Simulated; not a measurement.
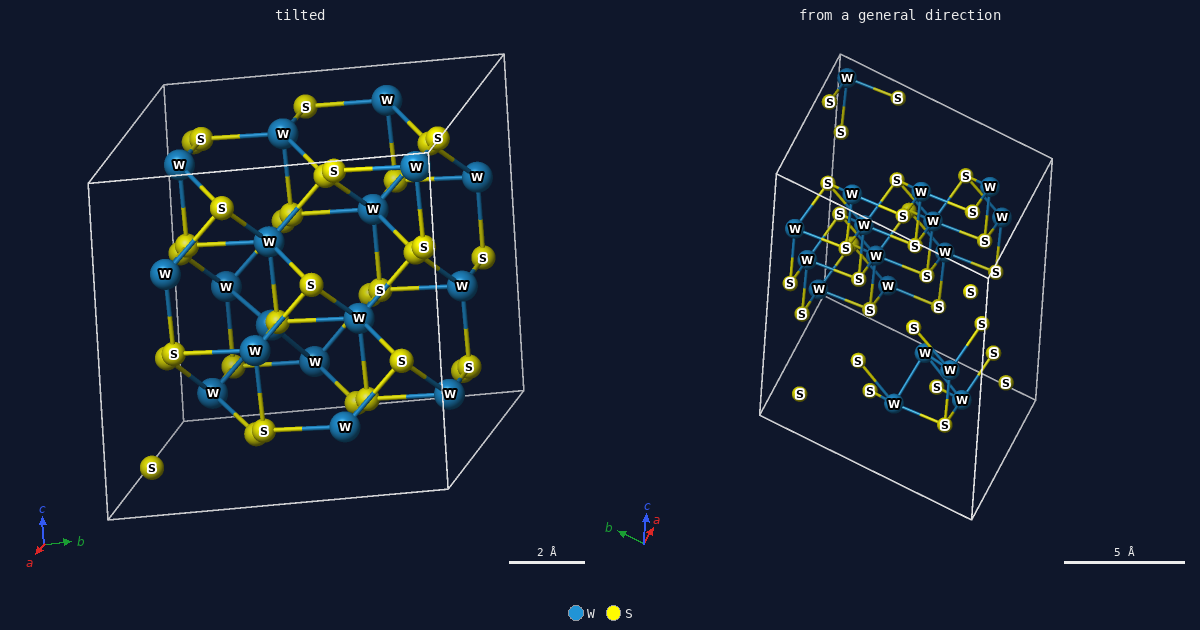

The image is a ball-and-stick drawing of a crystal, viewed slightly off an axis and from a general direction. The lines enclose the supercell; boundary atoms appear with their images. The host is WS$_{2}$, in a cell of 48 sites, and the cell carries a charge of +1.

Question: Where does the cell differ from the host, and how?

Answer: Tungsten on a sulfur site (an antisite). It is bonded to three W in a trigonal pyramidal arrangement at about 2.6 Å. Some metal-metal contacts may not be counted.

Computed with an electronic-structure code, DFT PBE, scalar-relativistic, plane waves, PAW. Settings: E_cut = 420 eV, k-grid 2×2×2, Gaussian smearing of 0.01 eV, collinear spins.

Question: Does the defect carry a magnetic moment?

Answer: Yes, a net moment of 1.0 μB per cell in this solution, though bands are partly filled on the k-mesh, so it needn't be a moment of the defect.

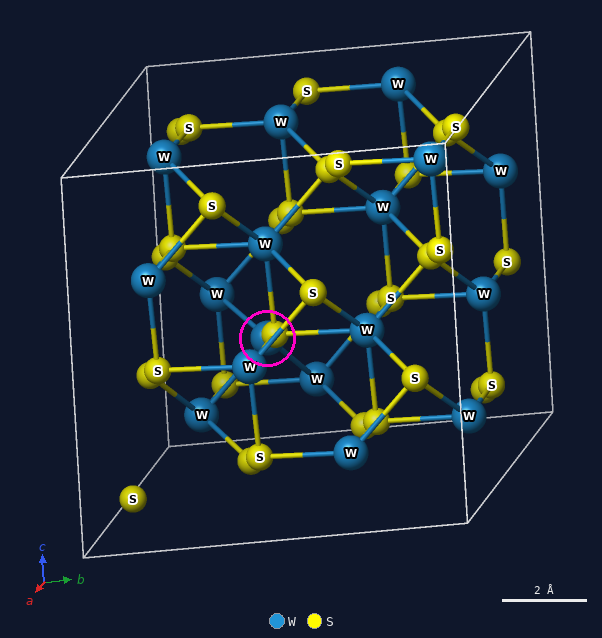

The same cell with a ring at the defect's site.

The atoms were relaxed in the host's cell with the program, DFT PBE, scalar-relativistic, plane waves, PAW.

Timing: a run of the PBE relaxation behind this (48 atoms in its input) took 2.3 min on 4 threads of Intel Xeon Platinum 8559C (Emerald Rapids), with a peak memory of 4.7 GiB. The machine was shared with other jobs. The program was a development build.
